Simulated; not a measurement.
```
CELL_PARAMETERS angstrom
4.51529 0.00000 0.00000
-2.25765 3.91036 0.00000
0.00000 0.00000 2.79879
ATOMIC_POSITIONS crystal
Ti 0.00000 0.00000 0.00000
Ti 0.33333 0.66667 0.50000
Ti 0.66667 0.33333 0.50000
```

Space group P6/mmm; a cell that goes back to a database of computed crystals (as listed there, or changed since), not necessarily the ambient phase; computed without spin polarisation.

The calculation used DFT PBEsol, scalar-relativistic, plane waves, PAW.

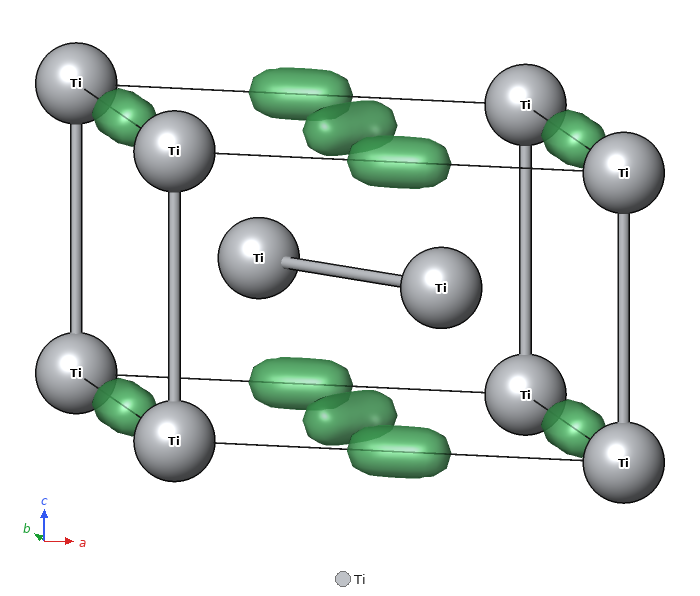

Ti. Isosurface of the electron localisation function at 0.7 (green), seen slightly off an axis. Only the valence region is drawn (cores and ρ < 0.01 e/Å³ removed). Sticks mark near contacts.

**Where are the electrons localised?**

The ELF exceeds this value in three pockets between the atoms, centred on no nucleus (multi-centre or interstitial), counted in one cell of 3 atoms. Any copies at cell faces, edges or corners count once. There are no localised bonds or lone pairs at this value. Along the contacts the grid gives the following. Ti–Ti (2.61 Å): the ELF is about 0.10 at the midpoint; no localised pair shows between them. Ti–Ti (2.80 Å): the ELF is about 0.20 at the midpoint; no localised pair shows between them.

Timing: the PBEsol single point behind this (3 atoms in its input) took 9.8 s of wall time on one thread of Intel Xeon Platinum 8488C (Sapphire Rapids), with a peak memory of 0.48 GiB. Command: `dft run input.yaml --threads 1 --pin off --max-ram 2560MiB --backend cpu --events-out ev --progress --plain --runs-dir out`. The host was shared, so the time is rough. The program was a development build.
